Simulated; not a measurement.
# Ta2O5: band-structure calculation (part 2 of 2)

The same run, continued: Ta2O5 (21 atoms in the cell); DFT PBEsol, scalar-relativistic, plane waves, PAW, no spin polarisation; cutoff 420 eV, 4×4×4 k-mesh, Gaussian smearing of 0.02 eV. The structure derives from a Materials Project entry.

Geometry of the input (Å; fractional positions):
```
6.3151  -3.4803  0.0102
6.3151  3.4803  0.0102
-3.7643  0.0000  6.0673
Ta 0.7784  0.2503  0.9845
Ta 0.7900  0.7900  0.0255
Ta 0.2503  0.7784  0.9845
Ta 0.7400  0.7400  0.4717
Ta 0.3081  0.3081  0.5728
Ta 0.2428  0.2428  0.9786
O  0.9641  0.9641  0.0836
O  0.8317  0.8317  0.3208
O  0.6320  0.0934  0.6502
O  0.8740  0.4543  0.9658
O  0.5661  0.1626  0.0299
O  0.7140  0.7140  0.7071
O  0.8182  0.4282  0.2882
O  0.4729  0.4729  0.8624
O  0.2784  0.2784  0.2851
O  0.4543  0.8740  0.9658
O  0.1626  0.5661  0.0299
O  0.4282  0.8182  0.2882
O  0.0934  0.6320  0.6502
O  0.1928  0.1928  0.6588
O  0.0578  0.0578  0.8759
```

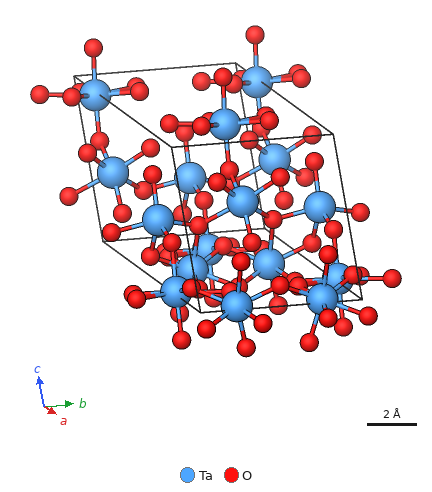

*The structure as given in the input (ball-and-stick view of the cell 2 times as large as that of the calculation, set on its symmetry axes, seen slightly off an axis; bonded neighbours outside the cell are drawn too). An atom can appear more than once, as a periodic image.*

Output, continued:
```
  k-point 1: bands = ["-59.6936", "-59.6778", "-59.6716", "-59.6016", "-59.4023", "-59.2911", "-26.5802", "-26.3824", "-26.3685", "-26.3589", "-26.3172", "-26.2700", "-26.2389", "-26.2204", "-26.1915", "-26.1781", "-26.1260", "-26.1024", "-26.0500", "-25.9500", "-25.9450", "-25.9218", "-25.8828", "-25.8601", "-10.8380", "-9.7127", "-9.4610", "-9.2892", "-9.1065", "-9.0134", "-8.8317", "-8.7110", "-8.7063", "-8.5507", "-8.4126", "-8.2493", "-8.2339", "-7.9510", "-7.6965", "1.8720", "1.8956", "2.3046", "2.3232", "2.3959", "2.5907", "2.9892", "3.0046", "3.1329", "3.1607", "3.4035", "3.4305", "3.5841", "3.8656", "4.0087", "4.2888", "4.4077", "4.5387", "4.5897", "4.7481", "4.8510", "5.2025", "5.2757", "5.4463", "5.5429", "5.5500", "5.6652", "5.8485", "5.9568", "5.9905", "6.0885", "6.2236", "6.2876", "6.4054", "6.4859", "6.6492", "6.7317", "6.9274", "7.0269", "7.1759", "7.2241", "7.4747", "7.5060", "7.5919", "7.7386", "11.1273", "11.3388", "11.6744", "11.8192", "11.9960", "12.1413", "12.4654", "12.5726", "12.6635", "12.7706", "12.9529", "13.1306", "13.3874", "13.8196", "13.8704", "14.1116", "14.1624", "14.4062", "14.5869", "14.9383", "14.9398", "15.4383", "16.0564", "16.3135", "16.3699", "16.6563", "16.8470", "17.2928", "17.6727", "18.0458", "18.1392", "18.6585", "18.7152", "18.7877", "19.1742", "19.3022", "19.7530", "20.3484", "20.5528", "20.6179", "20.7980", "20.9326", "21.7563", "22.0392", "22.3155", "22.7439", "22.7791", "22.9940", "23.3800", "23.7350", "23.7826", "24.2454"]
  k-point 2: bands = ["-59.6936", "-59.6778", "-59.6716", "-59.6016", "-59.4023", "-59.2911", "-26.5771", "-26.3764", "-26.3550", "-26.3490", "-26.3054", "-26.2699", "-26.2390", "-26.2214", "-26.2202", "-26.1874", "-26.1252", "-26.1023", "-26.0193", "-25.9611", "-25.9469", "-25.9220", "-25.8876", "-25.8829", "-10.7954", "-9.7236", "-9.3862", "-9.2015", "-8.9553", "-8.8814", "-8.8046", "-8.7079", "-8.5968", "-8.5699", "-8.5547", "-8.2926", "-8.2635", "-8.2176", "-7.9518", "1.9779", "1.9798", "2.3411", "2.3559", "2.4230", "2.6266", "3.0708", "3.0842", "3.3689", "3.4100", "3.6279", "3.8267", "3.9212", "3.9656", "3.9968", "4.0959", "4.3256", "4.3496", "4.3890", "4.5075", "4.5407", "4.6151", "5.2893", "5.3318", "5.3660", "5.5905", "5.6142", "5.8132", "5.8650", "5.9482", "6.0749", "6.1124", "6.1484", "6.2882", "6.3178", "6.5604", "6.6940", "7.0309", "7.0580", "7.3757", "7.4585", "7.5386", "7.6107", "7.6565", "7.7505", "11.0426", "11.5541", "11.6079", "11.8602", "12.1084", "12.1400", "12.6047", "12.7025", "12.8066", "12.9230", "13.0634", "13.1912", "13.2680", "13.4541", "13.5974", "14.1004", "14.1517", "14.4780", "14.7209", "14.9096", "15.4483", "15.7411", "15.9503", "16.1608", "16.4212", "16.7845", "16.8278", "17.2418", "17.4917", "17.5942", "17.8905", "18.3855", "18.6869", "18.7818", "19.1266", "19.3285", "19.7538", "20.3887", "20.5936", "20.9202", "21.2071", "21.6697", "21.8636", "21.8661", "22.0850", "22.5368", "22.7642", "22.9289", "22.9563", "23.4137", "23.7669", "24.0073"]
  k-point 23: bands = ["-59.6934", "-59.6780", "-59.6716", "-59.6016", "-59.4023", "-59.2911", "-26.5723", "-26.3862", "-26.3647", "-26.3251", "-26.2774", "-26.2352", "-26.2250", "-26.2216", "-26.2178", "-26.1737", "-26.1597", "-26.1492", "-26.0214", "-25.9820", "-25.9447", "-25.9214", "-25.8878", "-25.8876", "-10.6371", "-9.6967", "-9.6035", "-9.3364", "-9.1933", "-8.8089", "-8.6455", "-8.6062", "-8.5947", "-8.4037", "-8.3541", "-8.2968", "-8.2348", "-8.2341", "-8.2018", "1.4916", "1.6356", "2.0481", "2.1985", "2.3989", "2.5446", "2.9277", "3.0194", "3.3033", "3.4054", "3.6364", "3.7583", "3.8937", "3.9434", "4.2021", "4.4104", "4.4931", "4.6193", "4.6364", "4.9111", "4.9370", "4.9985", "5.2188", "5.4314", "5.4533", "5.6631", "5.7120", "5.7426", "5.9738", "6.0326", "6.0875", "6.1646", "6.2211", "6.4090", "6.5694", "6.5975", "6.6212", "6.6931", "6.9189", "7.0560", "7.3979", "7.5253", "7.5535", "7.6941", "7.7183", "11.3350", "11.4668", "11.5325", "11.5707", "11.9625", "12.2855", "12.4025", "12.7479", "12.7941", "12.8197", "12.9510", "13.1528", "13.1918", "13.3244", "13.4569", "13.7452", "14.0622", "14.6986", "14.7995", "14.8707", "15.2685", "15.4350", "15.7350", "16.0224", "16.4668", "16.6875", "17.1464", "17.2853", "17.5179", "17.9488", "18.3318", "18.4412", "18.7044", "18.8498", "19.3283", "19.4220", "19.8254", "20.1229", "20.4551", "21.2066", "21.3089", "21.5105", "21.5608", "21.9134", "21.9843", "22.3453", "23.0327", "23.3562", "23.4014", "23.6318", "23.7459", "23.9843"]
--- Löwdin populations: 21 sites ---
  site symbol       q [e]
     0     Ta     11.3060
     1     Ta     11.2842
     2     Ta     11.3060
     3     Ta     11.3015
     4     Ta     11.2740
     5     Ta     11.2859
     6      O      6.6048
     7      O      6.6031
     8      O      6.6756
     9      O      6.6446
    10      O      6.6639
    11      O      6.6112
    12      O      6.6067
    13      O      6.6138
    14      O      6.6381
    15      O      6.6446
    16      O      6.6639
    17      O      6.6067
    18      O      6.6756
    19      O      6.5935
    20      O      6.5924
  spilling = 0.004786 (of n_electrons = 168.000000)
```

File populations.tsv:
```
# site	symbol	l	j	q
# orbitals = lowdin
# n_electrons = 168.000000
# spilling = 0.004786
0	Ta	0_5S	-	1.968227
0	Ta	0_6S	-	0.480540
0	Ta	1_5P	-	5.981814
0	Ta	2_5D	-	2.875368
1	Ta	0_5S	-	1.970766
1	Ta	0_6S	-	0.475413
1	Ta	1_5P	-	5.982601
1	Ta	2_5D	-	2.855406
2	Ta	0_5S	-	1.968227
2	Ta	0_6S	-	0.480540
2	Ta	1_5P	-	5.981814
2	Ta	2_5D	-	2.875368
3	Ta	0_5S	-	1.970403
3	Ta	0_6S	-	0.470527
3	Ta	1_5P	-	5.979290
3	Ta	2_5D	-	2.881303
4	Ta	0_5S	-	1.971859
4	Ta	0_6S	-	0.436135
4	Ta	1_5P	-	5.972814
4	Ta	2_5D	-	2.893186
5	Ta	0_5S	-	1.971173
5	Ta	0_6S	-	0.480803
5	Ta	1_5P	-	5.983043
5	Ta	2_5D	-	2.850840
6	O	0_2S	-	1.703716
6	O	1_2P	-	4.901086
7	O	0_2S	-	1.739252
7	O	1_2P	-	4.863851
8	O	0_2S	-	1.725646
8	O	1_2P	-	4.949998
9	O	0_2S	-	1.722096
9	O	1_2P	-	4.922525
10	O	0_2S	-	1.733844
10	O	1_2P	-	4.930012
11	O	0_2S	-	1.730699
11	O	1_2P	-	4.880542
12	O	0_2S	-	1.726622
12	O	1_2P	-	4.880035
13	O	0_2S	-	1.686246
13	O	1_2P	-	4.927533
14	O	0_2S	-	1.724115
14	O	1_2P	-	4.913944
15	O	0_2S	-	1.722096
15	O	1_2P	-	4.922525
16	O	0_2S	-	1.733844
16	O	1_2P	-	4.930012
17	O	0_2S	-	1.726622
17	O	1_2P	-	4.880035
18	O	0_2S	-	1.725646
18	O	1_2P	-	4.949998
19	O	0_2S	-	1.747479
19	O	1_2P	-	4.846013
20	O	0_2S	-	1.715337
20	O	1_2P	-	4.877066
```

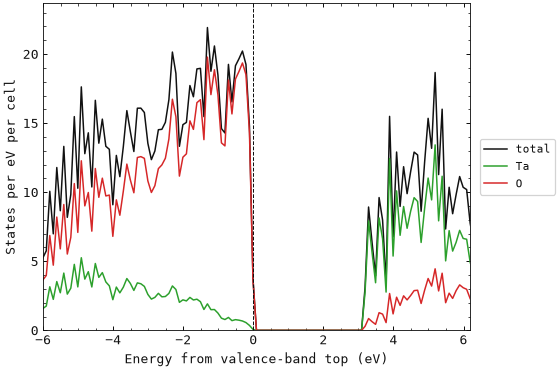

*Density of states (projected on Löwdin-orthogonalised atomic shells), with energies from the valence-band top.*

There is a gap of 3.18 eV on the k-point mesh.

Key numbers:

```tsv
quantity	value
outcome	converged
space group (tolerance 0.01 Å)	Cm (8)
electrons treated	168
free energy	−67273.0968 eV
Fermi energy	9.378 eV
gap on the k-point mesh	3.18 eV
gap on the band path	3.20 eV
pressure	−0.01 GPa
largest force (length of the vector)	0.002 eV/Å
hardware	4 threads of Intel Xeon @ 2.50GHz (Skylake/Cascade Lake), 189 GiB of memory available, shared host
wall time	4.9 min (CPU time 19 min)
peak memory	2.5 GiB
```

Notes:

Spin–orbit coupling is left out, which matters for Ta.
